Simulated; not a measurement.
**Si$_{2}$W: density, localisation and related maps**

```yaml
crystal:
  lattice:
    - [4.58003, 0.00000, 0.00000]
    - [-2.29002, 3.96642, 0.00000]
    - [0.00000, 0.00000, 6.60830]
  atoms:
    - { symbol: W, position: [0.50000, 0.00000, 0.50000] }
    - { symbol: W, position: [0.50000, 0.50000, 0.83333] }
    - { symbol: W, position: [0.00000, 0.50000, 0.16667] }
    - { symbol: Si, position: [0.32717, 0.16359, 0.16667] }
    - { symbol: Si, position: [0.83641, 0.16359, 0.83333] }
    - { symbol: Si, position: [0.16359, 0.32717, 0.50000] }
    - { symbol: Si, position: [0.67283, 0.83641, 0.16667] }
    - { symbol: Si, position: [0.16359, 0.83641, 0.83333] }
    - { symbol: Si, position: [0.83641, 0.67283, 0.50000] }
```

Space group P6₂22; a cell that goes back to a database of computed crystals (as listed there, or changed since), not necessarily the ambient phase.

Level of theory: Kohn-Sham DFT of a periodic cell, r2SCAN, built-in PAW.

Core electrons are frozen (PAW), and the valence fields are smoothed inside the atomic spheres.

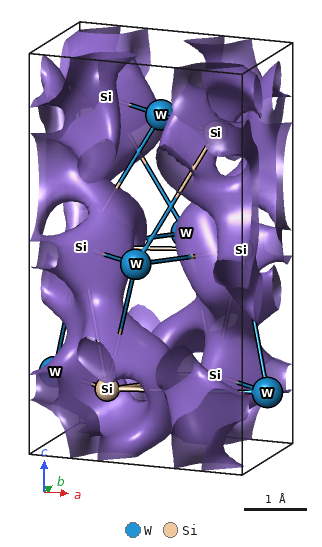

Figure 1. Isosurface of the ELF at 0.6 (purple), seen slightly off an axis. Core shells and regions of very low density are left out. Sticks mark near contacts.

Question: Identify the bonds, lone pairs and shells in this picture.

Answer: The ELF exceeds this value in channels that run through the cell in one direction, counted in one cell of 9 atoms. Regions shared between cells count once. Profiles from the grid: Si–Si (2.56 Å): the ELF peaks at about 0.70 between the atoms. Si–W (2.58 Å): the ELF peaks at about 0.70 in the valence shell of Si, 0.9 Å from its nucleus, and is about 0.45 at the midpoint.

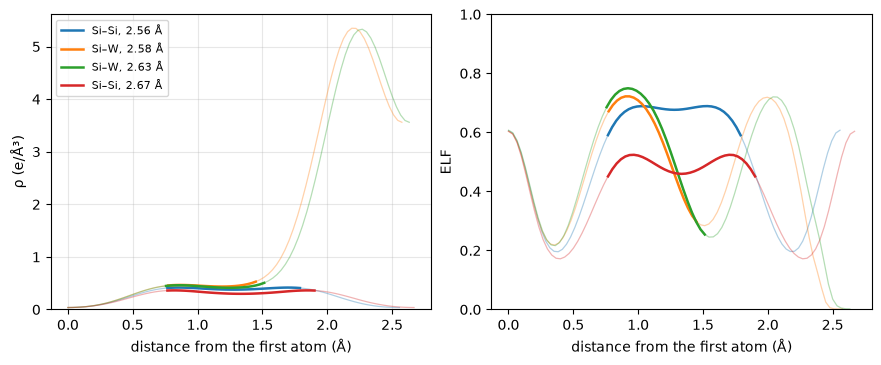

Figure 2. Valence pseudo-density and electron localisation function along straight lines between neighbouring atoms. Thin, pale parts lie inside the atomic spheres.

Question: What can be read from the curves?

Answer: Si–Si (2.56 Å): ρ is about 0.38 e/Å³ halfway; the ELF peaks at about 0.70 between the atoms.
Si–W (2.58 Å): ρ is about 0.45 e/Å³ halfway; the ELF peaks at about 0.70 in the valence shell of Si, 0.9 Å from its nucleus, and is about 0.45 at the midpoint.
Si–W (2.63 Å): the density is about 0.42 e/Å³ at the midpoint; the ELF peaks at about 0.75 in the valence shell of Si, 0.9 Å from its nucleus, and is about 0.45 at the midpoint.
Si–Si (2.67 Å): the density is about 0.3 e/Å³ at the midpoint; the ELF peaks at about 0.50 in the valence shell of Si, 1.0 Å from its nucleus, and is about 0.45 at the midpoint.

Question: Does the calculation make it a metal, or give it a gap?

Answer: It is gapped, with a Kohn–Sham gap of 0.34 eV on the k-point mesh (the band edges may lie off the mesh, which would make the gap smaller).

Timing: the r2SCAN cell relaxation behind this (9 atoms in its input) took 2.2 min of wall time on 4 threads of Intel Xeon at 2.5 GHz (Skylake/Cascade Lake), with a peak memory of 0.73 GiB. Launch command: `dft run input.yaml --threads 4 --pin off --max-ram 11264MiB --backend cpu --events-out ev --progress --plain --runs-dir out`. The host was shared, so the time is rough. The program was a development build.
